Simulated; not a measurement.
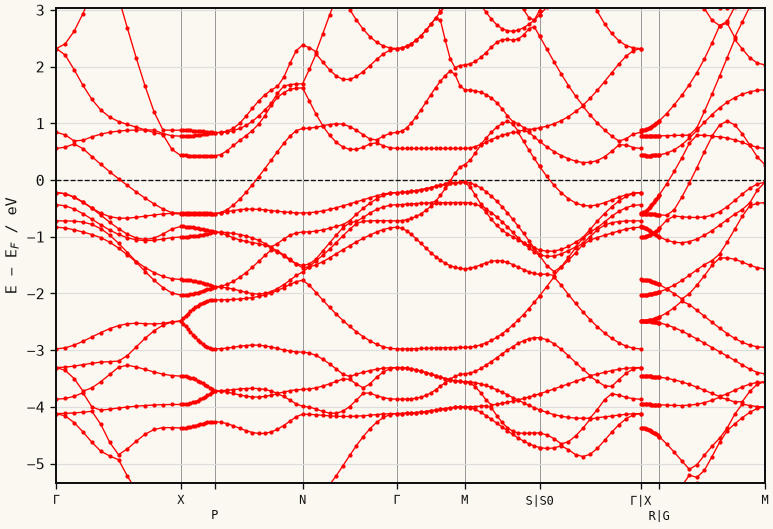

Band structure. Energies are counted from the Fermi level.

**Which of these calculations gave it?**
A. CaTiO3, space group Pm-3m, 5 atoms in the cell; PBE+U
B. MoIr, space group Pmma (No. 51), 4 atoms in the cell; r2SCAN
C. CaFe2P2, space group I4/mmm, 5 atoms in the cell; PBE, no spin polarisation
D. Hg4Pt, space group Im-3m, 5 atoms in the cell; r2SCAN

C. A metal: 2 bands cross the Fermi level along this path. At P the nearest levels lie 0.59 eV below and 0.43 eV above the Fermi level. A body-centred tetragonal lattice: the path Γ–X–P–N–Γ–M–S|S0–Γ|X–R|G–M runs through the special points of its Brillouin zone.

Computed with an electronic-structure code: DFT PBE, scalar-relativistic, plane waves, PAW, no spin polarisation, 14×14×14 k mesh, 420 eV cutoff, Gaussian smearing of 0.1 eV.

The run has no spin polarisation, so a magnetic state may lie lower.

Time and hardware: 4 timed runs behind this (inputs of 4 to 5 atoms) took 55 s to 2.7 min of wall time each, on 1 to 2 threads of Arm Neoverse V1 (where recorded). Some hosts were shared, and the program was a development build.
